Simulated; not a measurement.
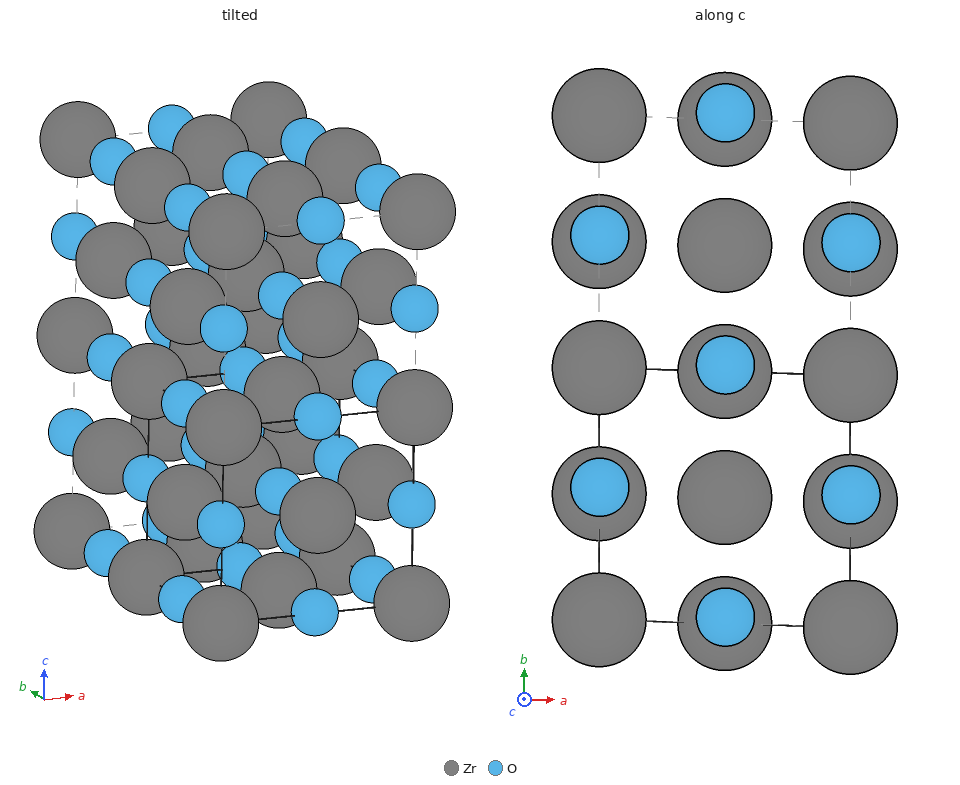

Shown here is a spheres-only view of the crystal, taken slightly off an axis and along the c axis. Shown are 1×2×2 repeats of the drawn cell (a repeat of the simulation cell), one of them outlined in solid lines.

What structure is drawn here?

- Formula: ZrO.
- No symmetry beyond translations is left (P1).
- It is a distorted form of a face-centred cubic structure, space group Fm-3m (No. 225) within 0.25 Å: rock salt (NaCl type).
- With Z = 4, the cell contains 4 Zr, 4 O.

The structure was taken from a structure as deposited in the Crystallography Open Database. The cell was then strained or its atoms displaced on purpose. It went into a calculation with the program.

At this level of theory the cell isn't at rest (force components up to 0.8 eV/Å), so its distances can differ from those at equilibrium, the more so the softer the solid.

The PBE single point behind this (2 atoms in its input) needed 31 s of wall time on one thread (processor not recorded). The program was a development build.
